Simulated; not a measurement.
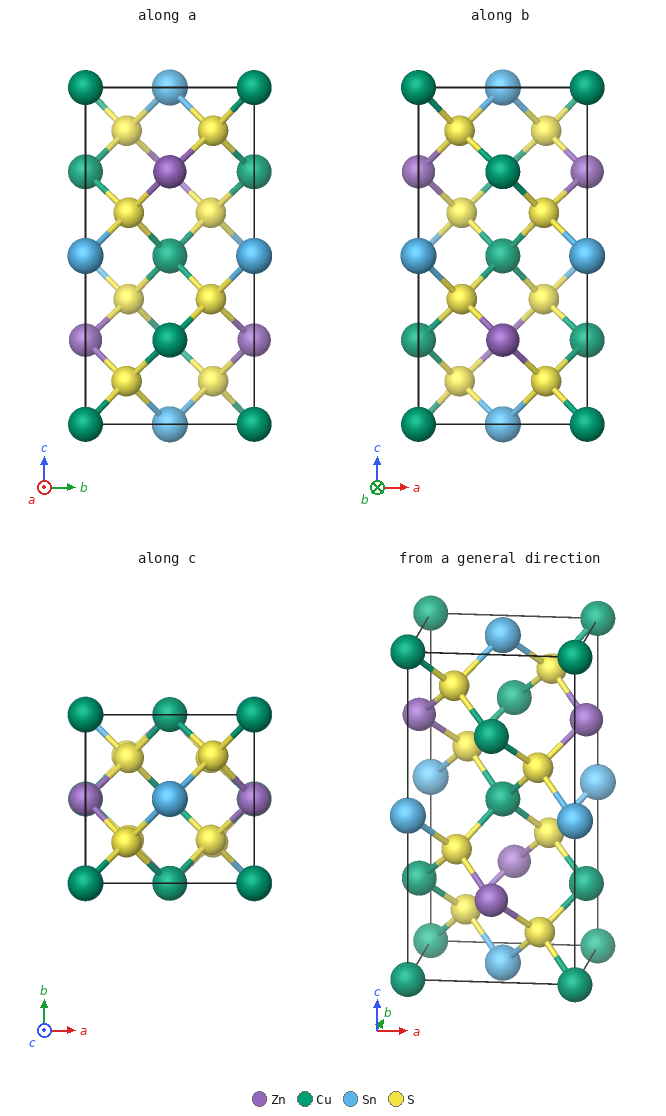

Ball-and-stick representation of a periodic structure, projected along the a axis, along the b axis, along the c axis and from a general direction. One conventional unit cell is outlined, and atoms on its boundary appear in each equivalent place.

What composition does the cell have?

ZnCu2SnS4. The cell holds 2 Zn, 4 Cu, 2 Sn, 8 S, counting shared atoms by their share.

Identify the Bravais lattice.

Body-centred tetragonal.

Give the space group.

I-4 (No. 82), with Zn on 2d, Cu on 2a, Cu on 2c, Sn on 2b and S on 8g.

What extended units do the bonds make?

The bonds build a three-dimensional framework.

Origin of the cell: a measured structure from the Crystallography Open Database. Earlier steps of the study may have refined or changed the cell and positions. The program was used for an electronic-structure calculation on it.

The PBE single point behind this (8 atoms in its input) took 2.9 min on one thread of Intel Xeon Platinum 8488C (Sapphire Rapids), with a peak memory of 1.1 GiB. The host was shared, so the time is rough. The program was a development build.
